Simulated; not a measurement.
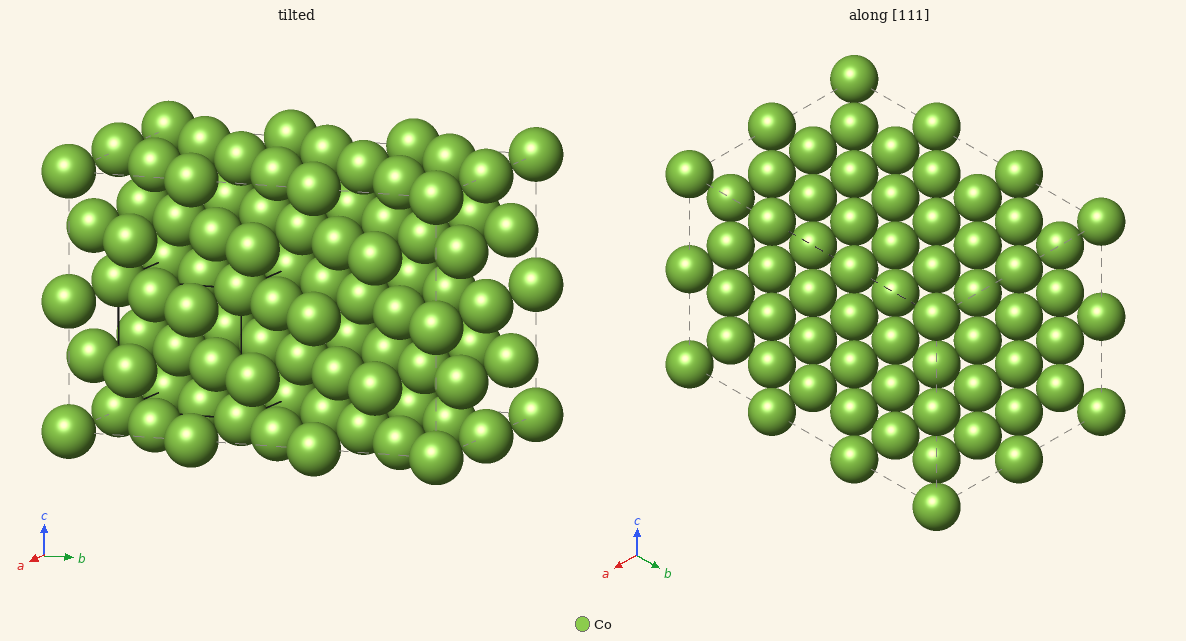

The crystal in a spheres-only representation, seen slightly off an axis and along [111]. The conventional unit cell (solid box) is repeated to 2×3×2 cells.

The element is cobalt. It belongs to space group Fm-3m (No. 225) and has a face-centred cubic lattice. Its structure type: face-centred cubic (Cu type). The cell holds four atoms. Co is coordinated by twelve Co in a cuboctahedral arrangement.

The structure was taken from a structure based on an entry of the Crystallography Open Database. Atoms and cell were optimised with DFT PBE, scalar-relativistic, plane waves, PAW.

Time and hardware: a run of the PBE cell relaxation behind this needed 38 s of wall time on one thread of Arm Neoverse V1, with a peak memory of 0.35 GiB. The host was shared with other jobs. The program was a development build.
